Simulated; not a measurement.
# Al₂Cu: what the fields show

Input

```
crystal:
  lattice:
    - [-2.0246107077, 2.0246107077, 2.863159453]
    - [2.0246107077, -2.0246107077, 2.863159453]
    - [2.0246107077, 2.0246107077, -2.863159453]
  atoms:
    - { symbol: Al, position: [0.7374267957, 0.2374267957, 0.4748535913] }
    - { symbol: Al, position: [0.2374267957, 0.7374267957, 0.4748535913] }
    - { symbol: Cu, position: [0.5106771283, 0.5106771283, 0.0213542565] }
basis:
  ecutwfc: 520.0
kpoints:
  mp_grid: { grid: [14, 14, 14] }
hamiltonian:
  xc: pbesol
  pseudopotentials: { kind: paw, paw: { folder: soft_1 } }
scf:
  occupations: { method: gaussian, width: 0.15 }
output:
  forces: true
  stress: true
  eigenvalues: true
  write_density: true
  write_potential: true
  elf: true
  volumetric_format: npy
```

Launched as:

```sh
dft run input.yaml --threads 2 --pin off --max-ram 4096MiB --backend cpu --events-out ev --progress --plain --runs-dir out
```

Below, planes, directions and counts refer to the conventional cell (a = 4.05 Å, b = 4.05 Å, c = 5.73 Å, α = 90.00°, β = 90.00°, γ = 90.00°).

Space group I4mm (the run itself found Fmm2); a point of a scan over the structure, not its minimum; a structure from a database of computed crystals, not necessarily the ambient phase; changed on purpose from its base cell (mode 4 frozen in at -0.072 Å, equal normal strain along x and y +0.0000); not relaxed (largest force 1.0 eV/Å); computed without spin polarisation; PAW files of the earlier set (soft_1).

Theory: DFT PBEsol, scalar-relativistic, plane waves, PAW.

Core electrons are frozen (PAW), and the valence fields are smoothed inside the atomic spheres.

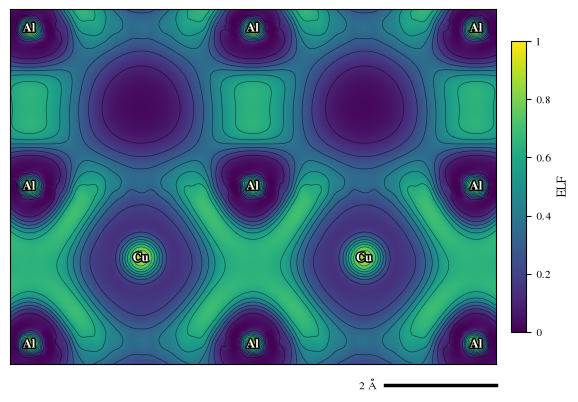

Figure 1. Electron localisation function on the (100) plane of the conventional cell.

Question: Read the bonding off the picture.

Answer: The plane passes through Al and Cu nuclei. Al–Cu (2.41 Å): the ELF peaks at about 0.70 between the atoms. Al–Cu (2.56 Å): the ELF peaks at about 0.70 between the atoms. The features right at Cu lie inside the PAW spheres, where the map follows smoothed inner orbitals and isn't to be read closely.

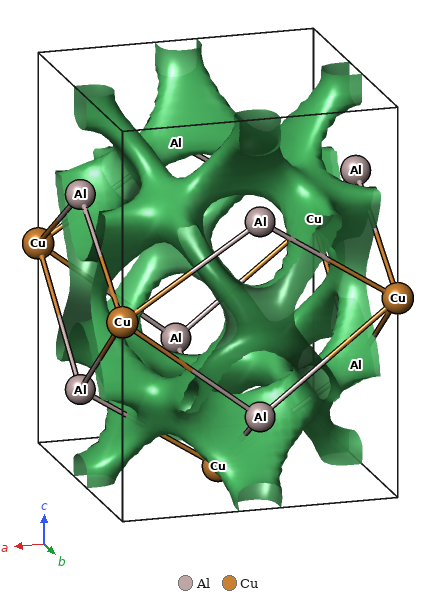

Figure 2. Isosurface of the electron localisation function at 0.6 (green), seen at an oblique angle. Only the valence region is drawn (cores and ρ < 0.01 e/Å³ removed). Sticks mark near contacts.

Question: What do the ELF domains correspond to?

Answer: At this value the surface marks out one network that runs through the whole crystal, counted in one cell of 6 atoms. Regions shared between cells count once.

Question: Does the calculation make it a metal, or give it a gap?

Answer: It is metallic or semimetallic at this level of theory: no gap opens.

The PBEsol single point behind this (3 atoms in its input) needed 64 s of wall time on 2 threads of Arm Neoverse N1, with a peak memory of 0.71 GiB. The host was shared, so the time is rough. The program was a development build.
